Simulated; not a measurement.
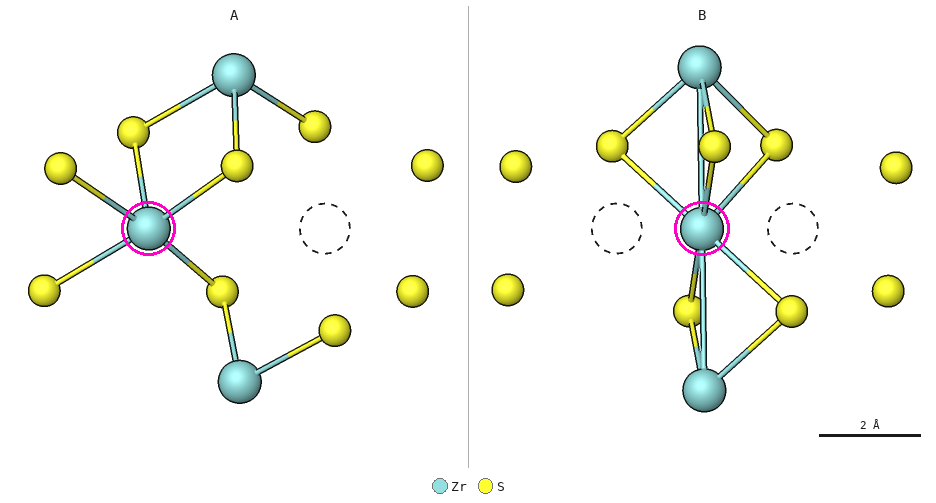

A vacancy jump of zirconium in ZrS$_{2}$ (P-3m1 phase), in a cell of charge −4 (on a uniform background) with 23 atoms, whose images lie 8.5 Å apart. One frame is the relaxed vacancy; in the other the neighbouring Zr atom (ringed) was set half-way along its jump of 3.64 Å and all atoms were relaxed in the symmetry of that start. Dashed circles mark empty sites. Style: ball-and-stick. Shown: the slice 3.8 Å thick through the jump, out to 4.6 Å from its middle, across the jump.

The calculation used DFT PBE+D3(BJ), scalar-relativistic, plane waves, PAW. Set-up: plane-wave cutoff 420 eV; k-point mesh 4 × 4 × 4; occupations gaussian; smearing width 0.05 eV; no spin polarisation; atoms relaxed in a fixed cell; force threshold 0.02 eV/Å.

### What does the half-way point cost?

Frame B is the half-way start after relaxation. It lies 2.25 eV above the relaxed vacancy. The atom stays half-way, on the straight line. The symmetry of the start was kept and can hold it there, so for a path with one hump at the middle this is the barrier or an upper bound to it. There it has 6 S as nearest neighbours, the closest at 2.39 Å. The gap on the mesh is 0.89 eV with the relaxed vacancy and 0.53 eV half-way.

Limits of the set-up: the cell is charged, on a uniform background, and energies carry no finite-size correction.

Timing: of two of the runs behind this (PBE+D3(BJ) relaxation; inputs of 23 atoms), the shorter took 85 s of wall time and the longer 3.5 min, on 4 threads of Intel Xeon 6975P-C (Granite Rapids). Launch command: `dft run input.yaml --threads 4 --pin off --max-ram 9216MiB --backend cpu --events-out ev --progress --plain --runs-dir out`. The hosts were shared with other jobs. The program was a development build.
